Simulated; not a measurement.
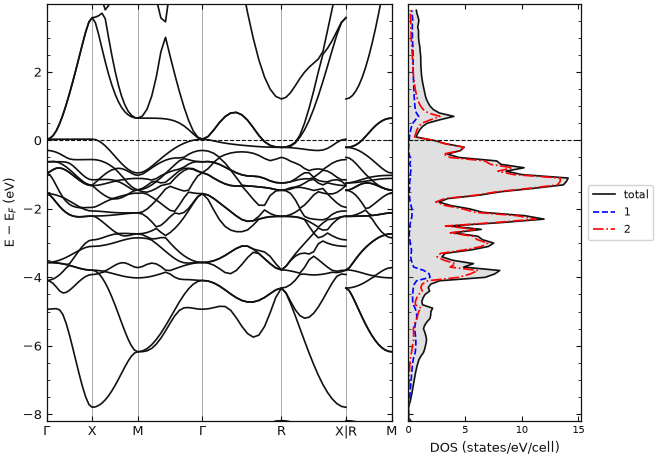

Band structure and density of states. Energies are counted from the Fermi level. The partial curves are projected on Löwdin-orthogonalised atomic shells.

System: SiNi3, space group Pm-3m, 4 atoms in the cell; a = 3.51 Å, b = 3.51 Å, c = 3.51 Å, α = 90.00°, β = 90.00°, γ = 90.00°.

DFT PBE, scalar-relativistic, plane waves, PAW, no spin polarisation, 14×14×14 k mesh, 420 eV cutoff.

Q: The numbered curves are projections. Which is which? The candidates: Ni 3d, Si 3p.

A: 1 is Si 3p; 2 is Ni 3d.

Q: Does this material conduct, going by its bands?

A: A metal: bands cross the Fermi level along this path.

The run has no spin polarisation, so a magnetic state may lie lower.

Cost: a run of the PBE single point behind this (4 atoms in its input) took 50 s of wall time on one thread of Arm Neoverse V1, with a peak memory of 0.43 GiB. The host was shared, and the program was a development build.
